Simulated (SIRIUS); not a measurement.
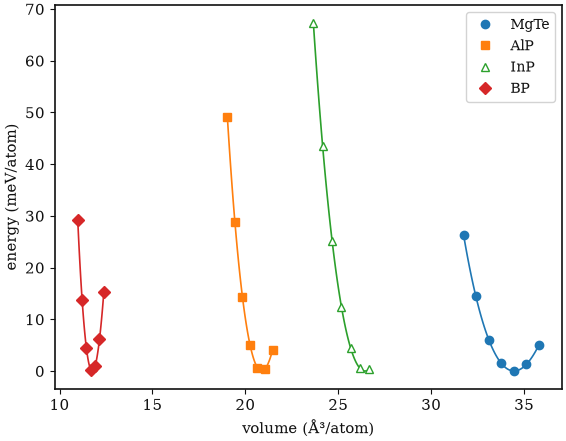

How it was computed, with SIRIUS 7.12.0: all-electron LAPW DFT, no spin polarisation; energies at scaled volumes of the given cell, shape and fractions fixed, counted from the fit's minimum, third-order Birch-Murnaghan fit. Level: PBE.

| setting | value |
| --- | --- |
| occupations | Fermi–Dirac |
| smearing width | 0.05 eV |
| potentials | all electron FP LAPW |

Energy against volume, with one curve for each compound, for AlP, BP, InP and MgTe (all in space group F-43m (No. 216)).

Settings that differ: MgTe: k mesh 7×7×7; AlP: k mesh 8×8×8; InP: k mesh 8×8×8; BP: k mesh 10×10×10.

The fitted equilibrium volumes, smallest first, are BP 11.760, AlP 20.874, InP 26.437, MgTe 34.454 Å³/atom. The fitted bulk moduli, smallest first, are MgTe 33.4, InP 59.3, AlP 82.2, BP 161.5 GPa.

Timing: 4 timed runs behind this (PBE equation of state; inputs of 2 atoms) took 4.1 to 5.6 min of wall time each, on one thread of Arm Neoverse V1 or Arm Neoverse V2. The hosts were shared, so the times are rough.
